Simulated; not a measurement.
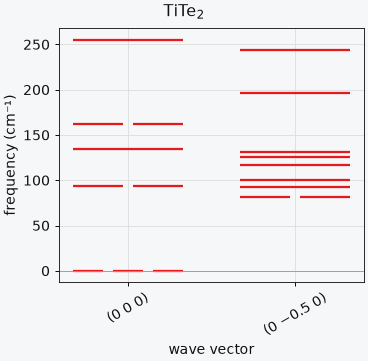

**Figure.** Phonon frequencies at several wave vectors (in fractions of the reciprocal vectors of the given cell) for TiTe₂, space group P-3m1 (No. 164). Imaginary frequencies are drawn as negative.

No frequency is imaginary, so the structure is stable to these displacements at the wave vectors computed. The highest mode among the wave vectors computed lies at 255.3 cm⁻¹, at (0 0 0).

Computed with an electronic-structure code: harmonic phonon frequencies at the irreducible points of a q mesh with atoms at rest in the given cell, q in fractions of the reciprocal cell vectors, no long-range term at q = 0, imaginary frequencies are negative, the first points where there are many; plane waves with PAW datasets. Level: PBE, no spin polarisation.

| setting | value |
| --- | --- |
| wave cutoff | 420 eV |
| k mesh | 12×12×8 |
| occupations | Fermi–Dirac |
| smearing width | 0.15 eV |
| pressure | 0 GPa |
| phonon method | linear response |
| q mesh | 2×2×1 |

The given structure:
```
CELL_PARAMETERS angstrom
3.76645 0.00000 0.00000
-1.88323 3.26184 0.00000
0.00000 0.00000 6.91902
ATOMIC_POSITIONS crystal
Ti 0.00000 0.00000 0.00000
Te 0.66667 0.33333 0.25067
Te 0.33333 0.66667 0.74933
```

Limits of the calculation: levels loosely converged; metal sensitive to the k mesh.

Run time: the PBE phonon run behind this took 7.4 min (wall time) on one thread of Intel Xeon 6975P-C (Granite Rapids), with a peak memory of 1.8 GiB. Command: `dft run input.yaml --threads 1 --pin off --max-ram 2560MiB --backend cpu --events-out ev --progress --plain --runs-dir out`. The host was shared with other jobs. The program was a development build.
